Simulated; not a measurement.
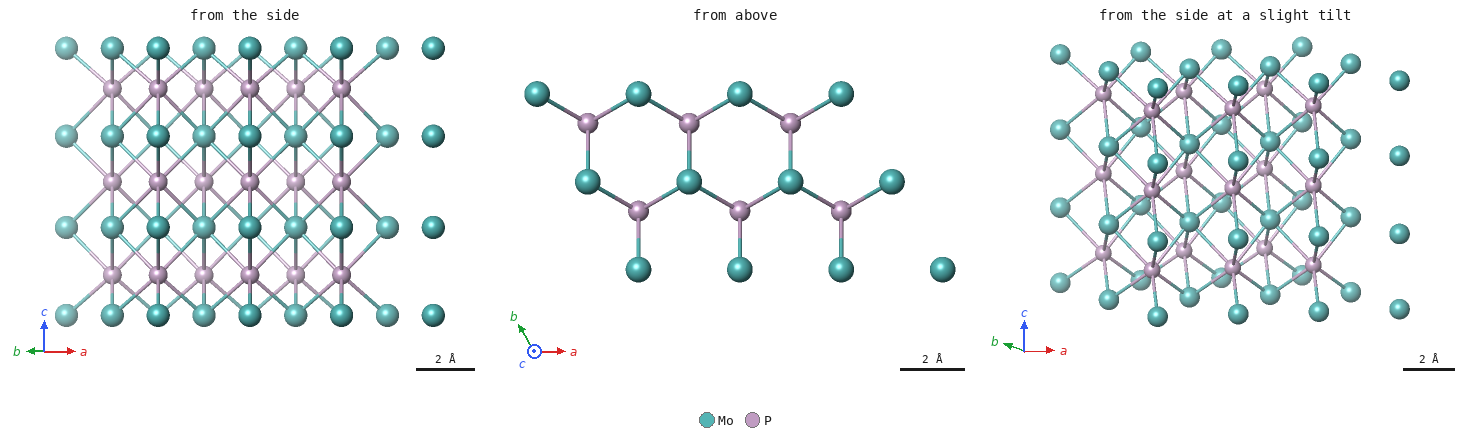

A ball-and-stick picture of a periodic slab, seen from the side, from above and from the side at a slight tilt. The surface normal points up in side views; the vacuum is left out. 3×2 cells are drawn in the plane, with atoms at the edges repeated.

The cell holds 4 Mo, 3 P. The slab was cut from bulk MoP (P-6m2).

**What is exposed at the top and at the bottom?**

The top face ends in Mo, the bottom face in Mo. The two faces are alike.

**How far apart are the outermost atoms along the normal?**

About 9 Å from the lowest to the highest atom.

**Give the sequence of planes from the top.**

Seven planes: Mo / P / Mo / P / Mo / P / Mo.

**Which (hkl) is this?**

(0 0 1).

It goes back to a structure based on an entry of the Crystallography Open Database, from which, or from its relaxed cell, a slab was cut. The atoms were relaxed in a fixed cell with DFT PBEsol, scalar-relativistic, plane waves, PAW.

Cost: the PBEsol relaxation behind this (7 atoms in its input) took 42 s (wall time) on one thread of Intel Xeon 6975P-C (Granite Rapids), with a peak memory of 0.54 GiB. The host was shared with other jobs. The program was a development build.
